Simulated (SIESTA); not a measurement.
## A series of single points on Na2S

System: Na2S (3 atoms in the cell).
Method: Kohn-Sham DFT of a periodic cell, PBEsol, PseudoDojo 0.4 standard, converted to PSML, no spin polarisation (SIESTA 5.4.2).

The 7 runs differ only in the geometry, by an even scaling of the cell at fixed fractional positions. The structure derives from an entry of the Crystallography Open Database.

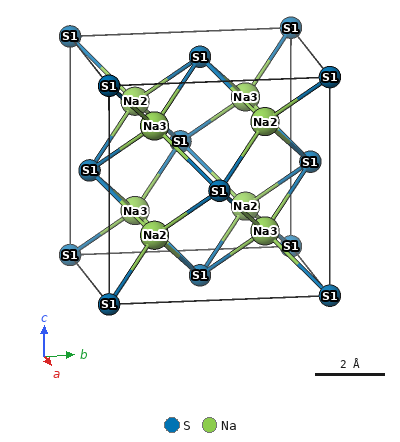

Figure 1. The structure of run 4 (ball-and-stick view of the cell 4 times as large as that of the calculation, set on its symmetry axes, seen slightly off an axis; atoms are numbered from 1 in the order of the input). An atom can appear more than once, as a periodic image.

### Input of run 4
```
SystemName                      Na2S
SystemLabel                     Na2S
NumberOfSpecies                 2
NumberOfAtoms                   3
%block ChemicalSpeciesLabel
  1  16 S
  2  11 Na
%endblock ChemicalSpeciesLabel

LatticeConstant                 1.0 Ang
%block LatticeVectors
     0.0000000000     3.2735000000     3.2735000000
     3.2735000000     0.0000000000     3.2735000000
     3.2735000000     3.2735000000     0.0000000000
%endblock LatticeVectors
AtomicCoordinatesFormat         Fractional
%block AtomicCoordinatesAndAtomicSpecies
     0.0000000000     0.0000000000     0.0000000000  1  S
     0.7500000000     0.7500000000     0.7500000000  2  Na
     0.2500000000     0.2500000000     0.2500000000  2  Na
%endblock AtomicCoordinatesAndAtomicSpecies

%block kgrid.MonkhorstPack
    7   0   0  0.0
    0   7   0  0.0
    0   0   7  0.0
%endblock kgrid.MonkhorstPack
XC.Functional                   GGA
XC.Authors                      PBEsol
PAO.BasisSize                   DZP
PAO.EnergyShift                 0.003 Ry
Mesh.Cutoff                     800 Ry
OccupationFunction              FD
ElectronicTemperature           0.05 eV
MaxSCFIterations                120
SCF.MustConverge                false
SCF.Mixer.Method                Pulay
SCF.Mixer.Weight                0.25
SCF.Mixer.History               8
SCF.DM.Tolerance                5.0e-05
SCF.H.Tolerance                 1.0e-03 eV
WriteForces                     true
Charge.Mulliken                 end
%block PAO.Basis
  Na 4
  n=2 0 2
    2.925 0.000
  n=3 0 2
    9.500 0.000
  n=2 1 2
    3.442 0.000
  n=3 1 1
    9.500
%endblock PAO.Basis
```

Command:
```bash
siesta Na2S.fdf > Na2S.out 2>&1
```

Run 5 differs from it as follows:
```diff
-     0.0000000000     3.2735000000     3.2735000000
-     3.2735000000     0.0000000000     3.2735000000
-     3.2735000000     3.2735000000     0.0000000000
+     0.0000000000     3.2951794397     3.2951794397
+     3.2951794397     0.0000000000     3.2951794397
+     3.2951794397     3.2951794397     0.0000000000
```

### Results, with one run withheld

```tsv
run	volume per atom (Å³)	free energy per atom, from the lowest run given (meV)	pressure (GPa)	gap on the mesh (eV)
1	21.982	6.54	1.86	2.59
2	22.450	2.22	1.11	2.52
3	22.918	0.00	0.43	2.45
4	23.385	0.11	−0.20	2.39
5	23.853	?	?	?
6	24.321	4.47	−1.26	2.26
7	24.789	8.82	−1.71	2.20
```

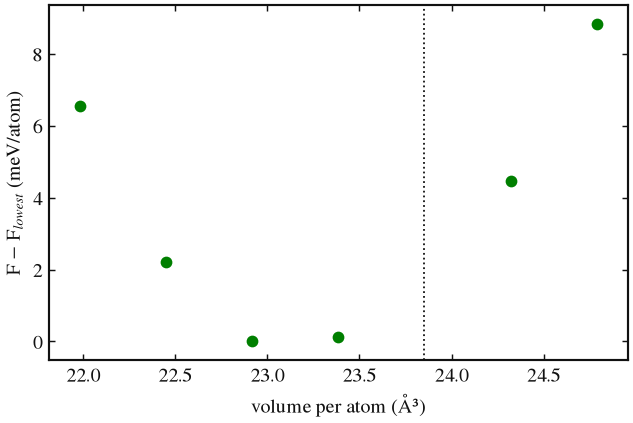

Figure 2. Free energy per atom of the runs given; the dotted line marks run 5.

What should run 5 give?

A cubic polynomial in V^(−2/3) (the Birch–Murnaghan form), fitted to the 6 runs given, misses them by at most 0.13 meV per atom. With x = V^(−2/3) − 0.12268 Å⁻², it reads F = −0.14772 − 207.52 x + 3.2439e+05 x² + 3.1426e+06 x³ (meV per atom). At run 5 it gives 1.54 meV per atom, and the run itself gives 1.51. The slope of the fit gives a pressure −dF/dV of −0.79 GPa there, and the run prints −0.75 GPa. The fit has its minimum at 23.182 Å³ per atom, where V d²F/dV² gives 30.4 GPa: the bulk modulus at this level, since symmetry fixes the shape and the positions. The gap on the mesh goes, without turning, from 2.59 eV in run 1 to 2.20 eV in run 7; run 5 has 2.32 eV. These are gaps of this functional on this mesh, which can miss the band edges; they aren't the measured gap.

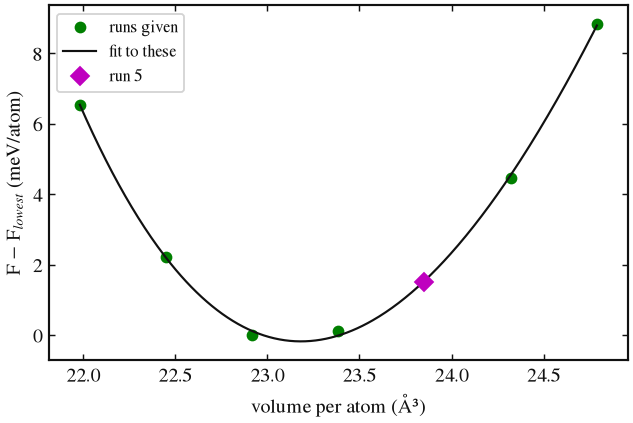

Figure 3. The fit and the withheld run.

### Some lines of the output (run 5)
```
[...]
outcell: Cell volume (Ang**3)        :     71.5595
stepf: Fermi-Dirac step function
siesta: Etot    =     -2785.074588
siesta: FreeEng =     -2785.074588
        iscf     Eharris(eV)        E_KS(eV)     FreeEng(eV)     dDmax    Ef(eV) dHmax(eV)
siesta: E_KS(eV) =            -2785.8993
siesta: E_KS - E_eggbox =     -2785.8993
siesta: Etot    =     -2785.899325
siesta: FreeEng =     -2785.899325
siesta:         Fermi =      -5.583657
siesta: Cell volume =         71.559484 Ang**3
    Orbital volume contribution        =           3.889915 eV
```

Notes: Points of doubt noted for this run: mulliken charges mean little with such far-reaching orbitals. With a small basis of atomic orbitals these values can differ much from converged plane-wave results.

Cost: 7 timed runs behind this (PBEsol single point; inputs of 3 atoms) took 34 to 45 s of wall time each (median 42 s), on one thread of Arm Neoverse V1. The hosts were shared with other jobs, which can slow a run.
